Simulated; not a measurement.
# Band-structure calculation of PbF2 (part 2 of 2)

PbF2 (6 atoms in the cell); DFT, r2SCAN, plane waves, PAW, no spin polarisation; cutoff 500 eV, 4×6×6 k-mesh, fixed occupations. The structure derives from a Materials Project entry. The geometry comes from this level: r2scan-rvv10.

Geometry of the input (Å; fractional positions):
```
5.8916  0.0000  0.0000
0.0000  2.9458  2.9458
0.0000  -2.9458  2.9458
Pb 0.5000  0.9699  0.9699
Pb 0.0000  0.4699  0.4699
F  0.7500  0.9699  0.4699
F  0.2500  0.4699  0.9699
F  0.7500  0.4699  0.9699
F  0.2500  0.9699  0.4699
```

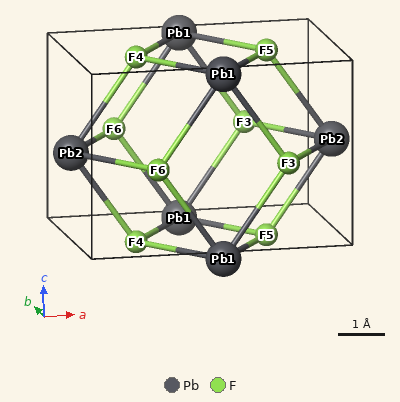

Fig. 1: The structure (ball-and-stick view of the cell of the calculation, seen slightly off an axis; atoms are numbered from 1 in the order of the input). An atom can appear more than once, as a periodic image.

File bands.tsv
```
# k_distance	band_0	band_1	band_2	band_3	band_4	band_5	band_6	band_7	band_8	band_9	band_10	band_11	band_12	band_13	band_14	band_15	band_16	band_17	band_18	band_19	band_20	band_21	band_22	band_23	band_24	band_25	band_26	band_27	band_28	band_29	band_30	band_31	band_32
# fermi_ev = 4.942111
# lock_threshold_ev = 1e-6
# [0, 0, 0] at k_distance = 0.000000
# [0, 0.5000003615, -0.5000003615] at k_distance = 1.066460
# [0.2499995995, 0.6250004714, -0.3750002517] at k_distance = 1.443511
# [0.7499987986, 0.3750002711, -0.3750002711] at k_distance = 2.096581
# [0.4999991991, 0.5000004005, 0.0000000389] at k_distance = 2.749652
# [0.4999991991, 0.5000003615, -0.5000003615] at k_distance = 3.503753
# [0, 0.4500003254, -0.4500003254] at k_distance = 4.047543
# levels_relative_to = fermi_ev
# free_energy_ev = -27084.470368
# largest_residual_norms_ev = 1.963e-4 2.200e-4 2.688e-4 2.300e-4 1.071e-3 7.097e-4 1.040e-3 1.082e-3 1.404e-3 9.975e-4 9.505e-4 1.254e-3 2.475e-4 2.025e-4 4.380e-4 6.596e-4 8.808e-4 1.576e-3 1.167e-3 1.237e-3 1.122e-3 1.169e-3 8.880e-4 1.169e-3 1.069e-3 1.208e-3 1.536e-3 1.714e-3 2.349e-3 1.937e-3 1.826e-3 2.316e-3 1.565e-3
0.000000	-22.561038	-22.286978	-22.173140	-21.944898	-14.941089	-14.941089	-14.941087	-14.929632	-14.890312	-14.890312	-14.865305	-14.847277	-14.847277	-14.703544	-6.598989	-4.535210	-3.876139	-3.876138	-2.795517	-2.795508	-2.795508	-2.284084	-2.284083	-2.284068	-1.862886	-1.858210	-1.858209	-0.144527	4.924435	7.316035	7.316047	7.316047	8.508093
1.066460	-22.286982	-22.286982	-22.173137	-22.173137	-14.929632	-14.929632	-14.865306	-14.865306	-14.847276	-14.847276	-14.847276	-14.847276	-14.703546	-14.703546	-6.598998	-6.598997	-3.876140	-3.876139	-3.876132	-3.876132	-1.862895	-1.862895	-1.858212	-1.858211	-1.858201	-1.858200	-0.144512	-0.144511	4.924437	4.924437	8.508087	8.508088	8.508102
1.443511	-22.308543	-22.251772	-22.210565	-22.160120	-14.918176	-14.917682	-14.878994	-14.877163	-14.863563	-14.859542	-14.837728	-14.804915	-14.746645	-14.746001	-6.516467	-6.372594	-3.814501	-3.810373	-3.639729	-3.521521	-2.363358	-2.305976	-2.031209	-2.014356	-1.896710	-1.870692	-0.241940	-0.037100	5.383401	5.839010	7.114060	7.864190	8.213725
2.096581	-22.308542	-22.251772	-22.210565	-22.160121	-14.918176	-14.917682	-14.878994	-14.877163	-14.863563	-14.859542	-14.837728	-14.804915	-14.746645	-14.746001	-6.516467	-6.372595	-3.814502	-3.810372	-3.639728	-3.521519	-2.363359	-2.305979	-2.031208	-2.014356	-1.896711	-1.870693	-0.241938	-0.037099	5.383405	5.839013	7.114057	7.864185	8.213723
2.749652	-22.273107	-22.273107	-22.205814	-22.205814	-14.928924	-14.928924	-14.928923	-14.928923	-14.856147	-14.856147	-14.856147	-14.856147	-14.725325	-14.725325	-6.032550	-6.032550	-3.332818	-3.332818	-2.987244	-2.987244	-2.987240	-2.987240	-2.461335	-2.461335	-2.461333	-2.461333	-0.078044	-0.078044	5.359801	5.359801	8.292377	8.292377	8.292379
3.503753	-22.230438	-22.230438	-22.230438	-22.230437	-14.913066	-14.913066	-14.880638	-14.880638	-14.847230	-14.847230	-14.778456	-14.778456	-14.778456	-14.778456	-6.543748	-6.543748	-4.049739	-4.049739	-2.982660	-2.982660	-2.982655	-2.982655	-1.928027	-1.928027	-1.792891	-1.792891	0.000000	0.000000	6.601290	6.601290	6.601298	6.601299	7.877508
4.047543	-22.293971	-22.284238	-22.175941	-22.167751	-14.928538	-14.928406	-14.866413	-14.865918	-14.849657	-14.849657	-14.847271	-14.844034	-14.709047	-14.707367	-6.593930	-6.562018	-3.892965	-3.854114	-3.854107	-3.835725	-1.922279	-1.888104	-1.881523	-1.866481	-1.866469	-1.839529	-0.185985	-0.130230	4.927652	5.009821	8.369120	8.396131	8.483486
```

File rho_z.tsv
```
# z_ang	rho[e/angstrom^3]
# format = dft-planar-average/11
# lattice	5.891618241	0.000000000	0.000000000
# lattice	0.000000000	2.945815969	2.945816428
# lattice	0.000000000	-2.945815969	2.945816428
# sites	6
# site	82	2.945809120	0.000000000	5.714349050
# site	82	0.000000000	0.000000000	2.768532622
# site	9	4.418713681	1.472907984	4.241515450
# site	9	1.472904560	-1.472907984	4.241515450
# site	9	4.418713681	-1.472907984	4.241515450
# site	9	1.472904560	1.472907984	4.241515450
0.000000	1.106659e0
0.130188	9.064193e-1
0.260376	6.607054e-1
0.390564	4.465561e-1
0.520752	2.952203e-1
0.650940	1.999757e-1
0.781127	1.482836e-1
0.911315	1.316973e-1
1.041503	1.459252e-1
1.171691	1.947368e-1
1.301879	2.863577e-1
1.432067	4.330239e-1
1.562255	6.428998e-1
1.692443	8.884955e-1
1.822631	1.095240e0
1.952819	1.180387e0
2.083007	1.106659e0
2.213195	9.064193e-1
2.343382	6.607054e-1
2.473570	4.465561e-1
2.603758	2.952203e-1
2.733946	1.999757e-1
2.864134	1.482836e-1
2.994322	1.316973e-1
3.124510	1.459252e-1
3.254698	1.947368e-1
3.384886	2.863577e-1
3.515074	4.330239e-1
3.645262	6.428998e-1
3.775449	8.884955e-1
3.905637	1.095240e0
4.035825	1.180387e0
```

File v_z.tsv
```
# z_ang	v_es[eV]	v_tot[eV]
# format = dft-planar-average/11
# xc	r2scan
# density_cutoff_ev	2000
# datasets	Pb=:simpson_from_first_knot:soft:shift=0	F=:simpson_from_first_knot:soft:shift=0
# lattice	5.891618241	0.000000000	0.000000000
# lattice	0.000000000	2.945815969	2.945816428
# lattice	0.000000000	-2.945815969	2.945816428
# sites	6
# site	82	2.945809120	0.000000000	5.714349050
# site	82	0.000000000	0.000000000	2.768532622
# site	9	4.418713681	1.472907984	4.241515450
# site	9	1.472904560	-1.472907984	4.241515450
# site	9	4.418713681	-1.472907984	4.241515450
# site	9	1.472904560	1.472907984	4.241515450
0.000000	3.082332e-1	-1.196283e1
0.130188	1.063442e0	-1.076872e1
0.260376	2.332049e0	-8.745636e0
0.390564	3.985837e0	-6.135341e0
0.520752	5.777461e0	-3.342409e0
0.650940	7.082792e0	-1.111194e0
0.781127	7.883953e0	4.052128e-1
0.911315	8.271800e0	1.074484e0
1.041503	7.931460e0	4.910477e-1
1.171691	7.154485e0	-9.760310e-1
1.301879	5.898112e0	-3.149026e0
1.432067	4.121421e0	-5.924407e0
1.562255	2.443529e0	-8.567990e0
1.692443	1.142259e0	-1.064329e1
1.822631	3.454609e-1	-1.190491e1
1.952819	8.406097e-2	-1.230621e1
2.083007	3.082332e-1	-1.196283e1
2.213195	1.063442e0	-1.076872e1
2.343382	2.332049e0	-8.745636e0
2.473570	3.985837e0	-6.135341e0
2.603758	5.777461e0	-3.342409e0
2.733946	7.082792e0	-1.111194e0
2.864134	7.883953e0	4.052128e-1
2.994322	8.271800e0	1.074484e0
3.124510	7.931460e0	4.910477e-1
3.254698	7.154485e0	-9.760310e-1
3.384886	5.898112e0	-3.149026e0
3.515074	4.121421e0	-5.924407e0
3.645262	2.443529e0	-8.567990e0
3.775449	1.142259e0	-1.064329e1
3.905637	3.454609e-1	-1.190491e1
4.035825	8.406097e-2	-1.230621e1
```

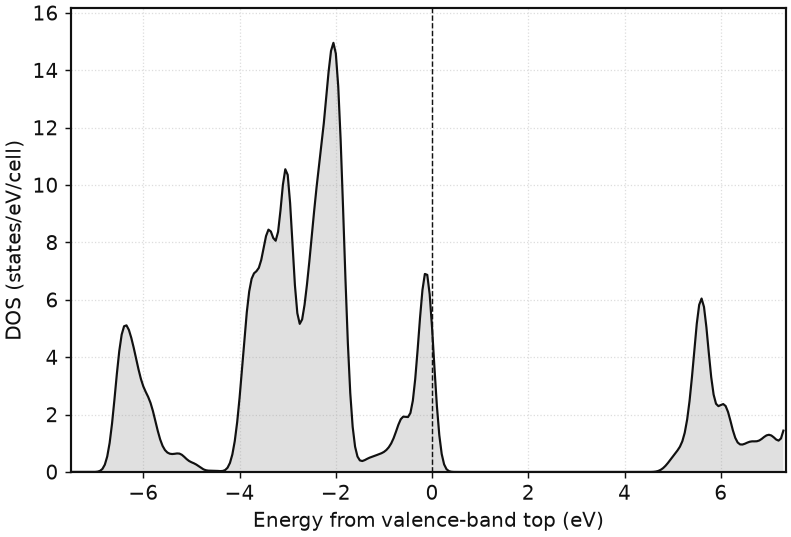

Fig. 2: Density of states (the curve is built from the levels of the k mesh with Gaussians 0.3 eV wide, which also blur the band edges), with energies from the valence-band top. There is a gap of 4.92 eV on the k-point mesh. Small ripples come from the finite k-point mesh.

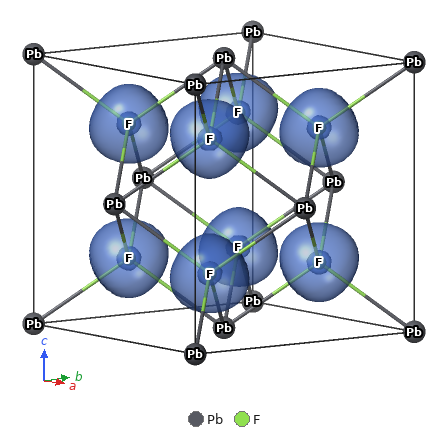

Fig. 3: Isosurface of the ELF at 0.65 (blue), seen at an oblique angle. Core shells and regions of very low density are left out. Sticks mark near contacts. The outline is the cell set on symmetry axes. Values along some short contacts: Pb–F (2.55 Å): the ELF is about 0.10 at the midpoint (ionic bonding with no shared pair). The fields are those of the smooth PAW valence density.

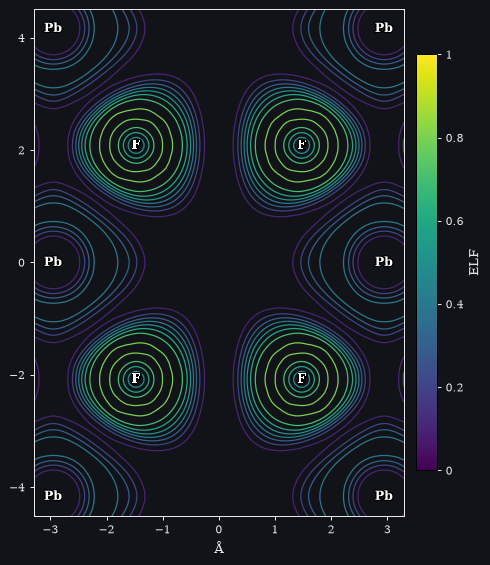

Fig. 4: Electron localisation function on the (101) plane of the conventional cell. The section cuts through Pb and F sites.

Summary

```json
{"quantity": "outcome", "value": "converged"}
{"quantity": "space group (tolerance 0.01 Å)", "value": "Fm-3m (225)"}
{"quantity": "electrons treated", "value": "56"}
{"quantity": "free energy", "value": "−27084.4704 eV"}
{"quantity": "Fermi energy", "value": "4.942 eV"}
{"quantity": "gap on the k-point mesh", "value": "4.92 eV"}
{"quantity": "pressure", "value": "1.20 GPa"}
{"quantity": "largest force (length of the vector)", "value": "under 0.001 eV/Å"}
{"quantity": "hardware", "value": "4 threads of AMD EPYC (Zen 5), 32 GiB of memory available, shared host"}
{"quantity": "wall time", "value": "2.8 s (CPU time 10 s)"}
{"quantity": "peak memory", "value": "0.67 GiB"}
```

Remarks

Notes on the run: the structure was made exactly symmetric. Spin–orbit coupling is left out, which matters for Pb.
